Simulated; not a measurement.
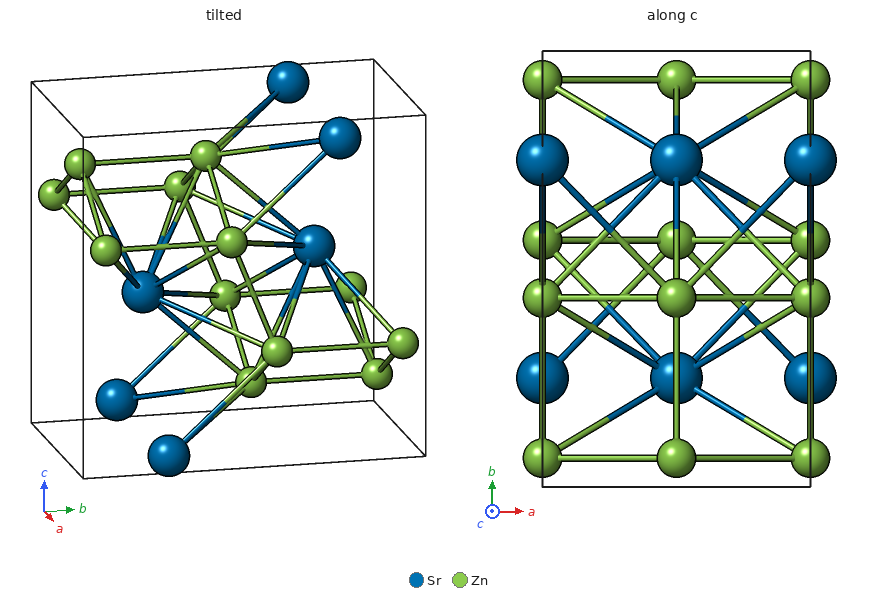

Structure drawing (ball-and-stick), viewed slightly off an axis and along the c axis. The conventional unit cell is drawn as a box. Cell: a = 4.78 Å, b = 7.78 Å, c = 7.81 Å, α = 90.00°, β = 90.00°, γ = 90.00°.

Source of the structure: a structure as deposited in the Crystallography Open Database. Earlier steps of the study may have refined or changed the cell and positions. It went into a calculation with the program.

Describe the crystal.

Chemical formula SrZn2. The structure has Imma (No. 74) symmetry and a body-centred orthorhombic lattice. The cell comprises 4 formula units: 4 Sr, 8 Zn. Around each Sr lie twelve Zn at about 3.3 to 3.5 Å. Each Zn has six Sr and four Zn (about 3.3 to 3.5 Å to Sr, 2.7 to 2.9 Å to Zn). The bonds build a three-dimensional framework.

Calculation details: DFT LDA, scalar-relativistic, plane waves, PAW; E_cut = 420 eV, k-points about 0.15 Å⁻¹ apart, Gaussian smearing of 0.1 eV, no spin polarisation.

How large a gap does the method give, if there is one?

No gap: in this calculation bands cross the Fermi level.

What are the atomic charges by Bader's partition?

Sr +1.18 e; Zn -0.59 e.

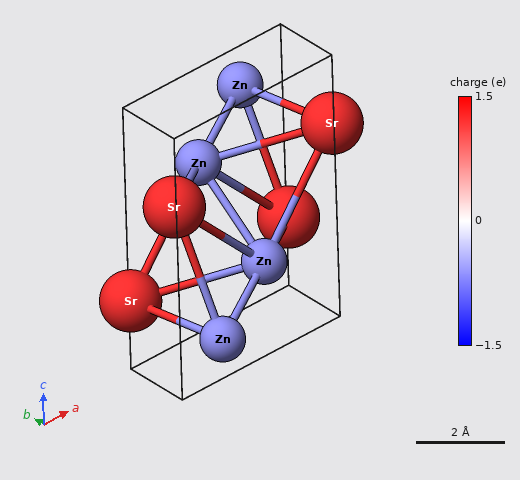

The atoms coloured by those charges. The run's cell of 6 atoms is drawn in a reduced setting, so axes and origin can differ from the first picture.

Is this the optimised geometry for these settings?

No. The largest force is 0.12 eV/Å, on Sr. The pressure is -4.5 GPa, so the cell would contract.

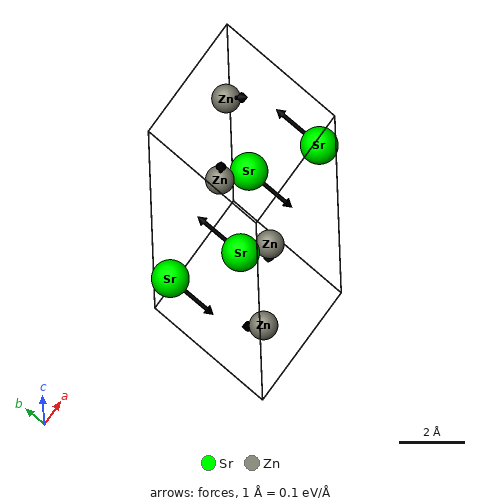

The forces as arrows. The run's cell of 6 atoms is drawn in a reduced setting, so axes and origin can differ from the first picture.

Time and hardware: the LDA single point behind this (6 atoms in its input) took 5.5 min (wall time) on one thread of Arm Neoverse V1, with a peak memory of 2 GiB. The command was `dft run input.yaml --threads 1 --pin off --max-ram 2560MiB --backend cpu --events-out ev --progress --plain --runs-dir out`. The host was shared with other jobs. The program was a development build.
